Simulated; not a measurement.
Input of the run:

```
crystal:
  lattice:
    - [5.2050894135, 0.0, 0.0]
    - [-2.6025447067, 4.507739661, 0.0]
    - [0.0, 0.0, 23.710762167]
  atoms:
    - { symbol: Ta, position: [0.0, 0.0, 0.3163120589] }
    - { symbol: "N", position: [0.0, 0.5, 0.3163120589] }
    - { symbol: "N", position: [0.5, 0.0, 0.3163120589] }
    - { symbol: "N", position: [0.5, 0.5, 0.3163120589] }
    - { symbol: Ta, position: [0.3333333333, 0.6666666667, 0.3775413726] }
    - { symbol: Ta, position: [0.6666666667, 0.3333333333, 0.3775413726] }
    - { symbol: Ta, position: [0.0, 0.0, 0.4387706863] }
    - { symbol: "N", position: [0.0, 0.5, 0.4387706863] }
    - { symbol: "N", position: [0.5, 0.0, 0.4387706863] }
    - { symbol: "N", position: [0.5, 0.5, 0.4387706863] }
    - { symbol: Ta, position: [0.3333333333, 0.6666666667, 0.5] }
    - { symbol: Ta, position: [0.6666666667, 0.3333333333, 0.5] }
    - { symbol: Ta, position: [0.0, 0.0, 0.5612293137] }
    - { symbol: "N", position: [0.0, 0.5, 0.5612293137] }
    - { symbol: "N", position: [0.5, 0.0, 0.5612293137] }
    - { symbol: "N", position: [0.5, 0.5, 0.5612293137] }
    - { symbol: Ta, position: [0.3333333333, 0.6666666667, 0.6224586274] }
    - { symbol: Ta, position: [0.6666666667, 0.3333333333, 0.6224586274] }
    - { symbol: Ta, position: [0.0, 0.0, 0.6836879411] }
    - { symbol: "N", position: [0.0, 0.5, 0.6836879411] }
    - { symbol: "N", position: [0.5, 0.0, 0.6836879411] }
    - { symbol: "N", position: [0.5, 0.5, 0.6836879411] }
basis:
  ecutwfc: 420
kpoints:
  mp_grid: { grid: [9, 9, 1] }
hamiltonian:
  xc: pbesol
scf:
  occupations: { method: gaussian, width: 0.1 }
output:
  forces: true
  eigenvalues: true
  write_density: true
  write_potential: true
  elf: true
  volumetric_format: npy
relax:
  adjacent_minimum: "off"
  f_tol: 0.02
  max_steps: 60
efield:
  axis: 3
  dipole_correction: true
  ramp_width: 0.04
```

Command:
```bash
dft run input.yaml --threads 2 --pin off --max-ram 5120MiB --backend cpu --events-out ev --progress --plain --runs-dir out
```

What does the potential across the slab give for the work function?

The work function is 5.19 eV, the same on both faces. The two vacuum levels agree, so the slab has no net dipole along its normal. The outermost atoms are 8.6 Å apart, which leaves 15.2 Å of vacuum in a cell 23.7 Å high.

Spin-orbit coupling is left out, which matters for Ta.

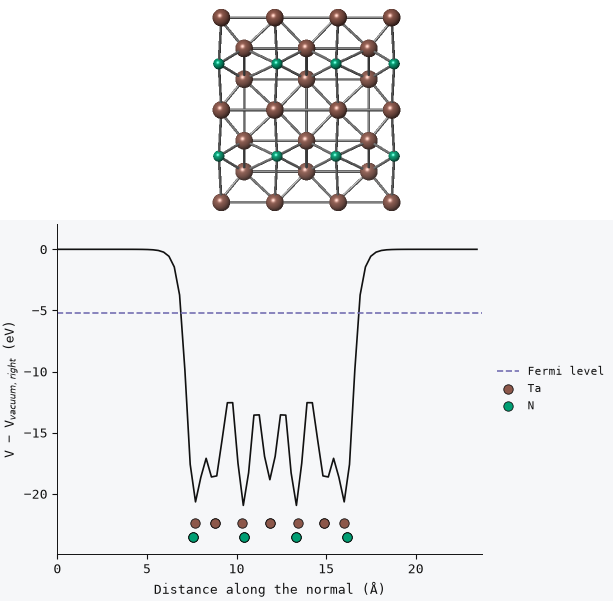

Plane-averaged electrostatic potential energy of an electron across the slab; circles at the bottom mark the heights of the atoms (positions after relaxation). The structure is drawn too.

Timing: the PBEsol relaxation behind this (22 atoms in its input) took 3.9 min of wall time on 2 threads of Intel Xeon 6975P-C (Granite Rapids), with a peak memory of 1.4 GiB. The host was shared, and the program was a development build.
